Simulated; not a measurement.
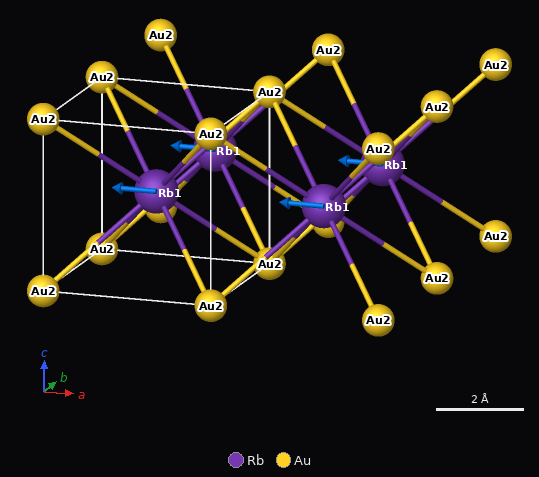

Crystalline RbAu (Pm-3m): the whole Rb sublattice is shifted rigidly, towards the nearest copy of atom 1 (Rb) at 4.098 Å, all else fixed. The picture shows the reference cell. The blue arrows give the direction of positive displacement. Style: ball-and-stick. Shown: the cell of the calculation, repeated 2 × 2 × 1 with one cell outlined, slightly off an axis.

Computed with DFT LDA, scalar-relativistic, plane waves, PAW. Settings: plane-wave cutoff 420 eV; k-point mesh 8 × 8 × 8; occupations gaussian; smearing width 0.03 eV; no spin polarisation. Energies (free energies at the smearing named) are counted from the cell as listed in its source, which wasn't relaxed.

```
CELL_PARAMETERS angstrom
4.09800 0.00000 0.00000
0.00000 4.09800 0.00000
0.00000 0.00000 4.09800
ATOMIC_POSITIONS crystal
Rb 0.50000 0.50000 0.50000
Au 0.00000 0.00000 0.00000
```

> Give the energy at each point (the displacement: −0.1000, −0.0750, −0.0500, −0.0250, 0.0000, 0.0125, 0.0250, 0.0375, 0.0500, 0.0625, 0.0750, 0.0875, 0.1000 Å).

| displacement (Å) | energy change (meV/cell) |
| --- | --- |
| −0.1000 | 3.79 |
| −0.0750 | 2.13 |
| −0.0500 | 0.95 |
| −0.0250 | 0.24 |
| 0.0000 | 0.00 |
| 0.0125 | 0.06 |
| 0.0250 | 0.24 |
| 0.0375 | 0.53 |
| 0.0500 | 0.95 |
| 0.0625 | 1.48 |
| 0.0750 | 2.13 |
| 0.0875 | 2.90 |
| 0.1000 | 3.79 |

Points that are alike by symmetry were computed once.

The lowest computed point lies at the displacement 0.00 Å (0.00 meV/cell). The end points stand at 3.79 meV/cell (−0.10 Å) and 3.79 meV/cell (0.10 Å). A fit over the points gives a curvature at zero of about 0.76 eV/Å² per cell. The well is symmetric. At the highest point the shortest interatomic distance is 3.49 Å, against 3.55 Å in the reference. The distortion takes the space group from Pm-3m to P4mm.

The computed profile (hollow markers are points alike by symmetry):

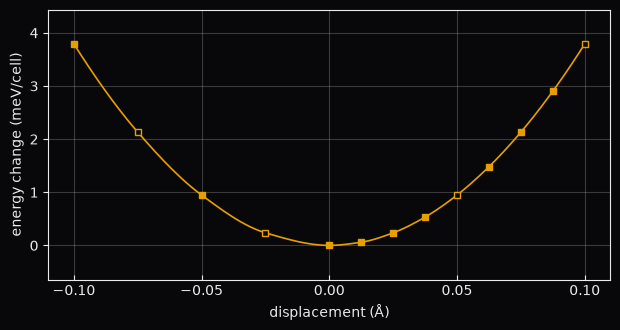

Run times: 9 of the runs behind this (LDA single point; inputs of 2 atoms) took 3.2 to 13 s of wall time each (median 8.5 s), on one thread of Arm Neoverse V1. Launch command: `dft run input.yaml --threads 1 --pin off --max-ram 2560MiB --backend cpu --events-out ev --progress --plain --runs-dir out`. The hosts were shared, so the times are rough. The program was a development build.
